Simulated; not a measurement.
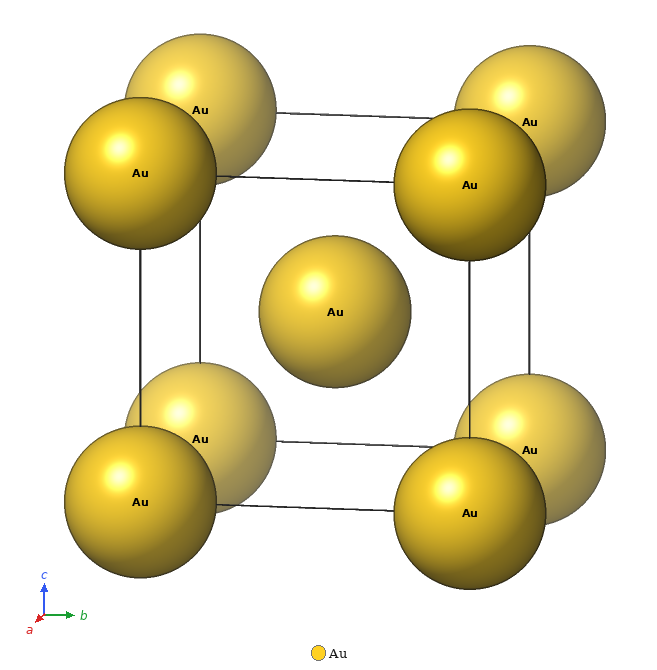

Structure drawing (spheres-only), viewed slightly off an axis. The conventional unit cell is outlined; an atom on or near a face, edge or corner is repeated at each equivalent position. Cell: a = 3.315 Å, b = 3.315 Å, c = 3.315 Å, α = 90.00°, β = 90.00°, γ = 90.00°.

The element is gold. Space group Im-3m (No. 229), lattice body-centred cubic. Type of structure: body-centred cubic (W type). The cell holds two atoms. Au is linked to eight Au in a cubic arrangement at about 2.9 Å.

The cell started as a structure listed in the Materials Project. Earlier steps of the study may have refined or changed the cell and positions. It was run through an electronic-structure code as a DFT input.

At this level of theory the cell isn't at rest (stretched, at -9 GPa), so its distances can differ from those at equilibrium, the more so the softer the solid.

Cost: a run of the PBEsol single point behind this needed 11 s (wall time) on one thread of Intel Xeon at 2.5 GHz (Skylake/Cascade Lake), with a peak memory of 0.36 GiB. The host was shared with other jobs. The program was a development build.
